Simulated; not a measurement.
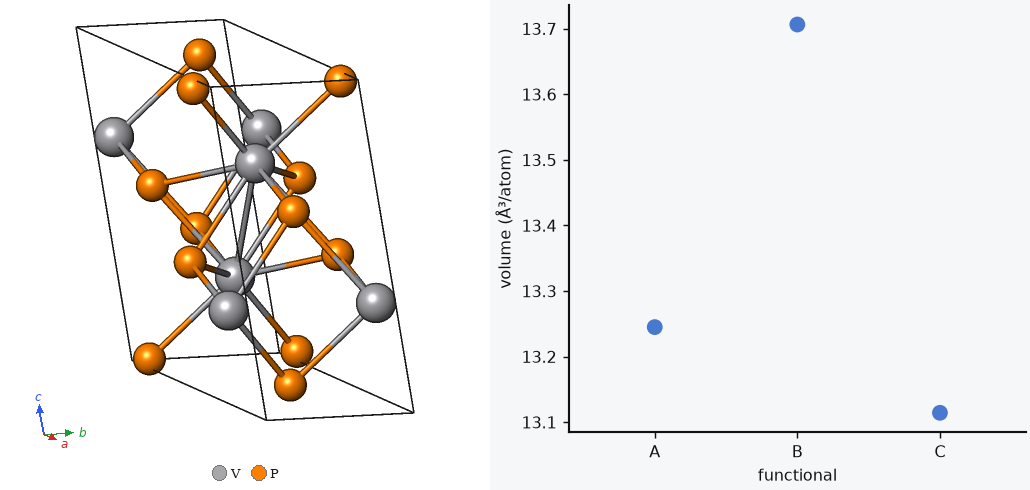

The plot gives the computed volume by functional for VP₂, space group C2/m (No. 12). The labels are replaced by letters. In alphabetical order the cases are: PBE; PBE+D3(BJ); PBEsol. The conventional cell is drawn beside the plot.

The given structure:
```yaml
crystal:
  lattice:
    - [4.20533, -1.55745, 0.00000]
    - [4.20533, 1.55745, 0.00000]
    - [-3.49596, 0.00000, 6.24315]
  atoms:
    - { symbol: V, position: [0.15654, 0.15654, 0.69837] }
    - { symbol: V, position: [0.84346, 0.84346, 0.30163] }
    - { symbol: P, position: [0.85771, 0.85771, 0.96971] }
    - { symbol: P, position: [0.14229, 0.14229, 0.03029] }
    - { symbol: P, position: [0.60052, 0.60052, 0.40305] }
    - { symbol: P, position: [0.39948, 0.39948, 0.59695] }
```

Computed with an electronic-structure code: volume and cell lengths of one structure relaxed by several density functionals; plane waves with PAW datasets, Γ-centred k mesh. All runs: no spin polarisation.

occupations Gaussian; smearing width 0.1 eV.

The space group named is that of the starting cell.

Which letter stands for which functional?

Answer. A: PBEsol (13.2 Å³/atom); B: PBE (13.7 Å³/atom); C: PBE+D3(BJ) (13.1 Å³/atom).

Wall times with 6 atoms in the input, where recorded: PBE cell relaxation, 71 s on 2 threads of Intel Xeon at 2.6 GHz (Ice Lake); PBE+D3(BJ) cell relaxation, 3.4 min on one thread (processor not recorded); PBEsol cell relaxation, 3.6 min on one thread (processor not recorded). This isn't a like-for-like benchmark. Some hosts were shared, so the times are rough. The program was a development build.
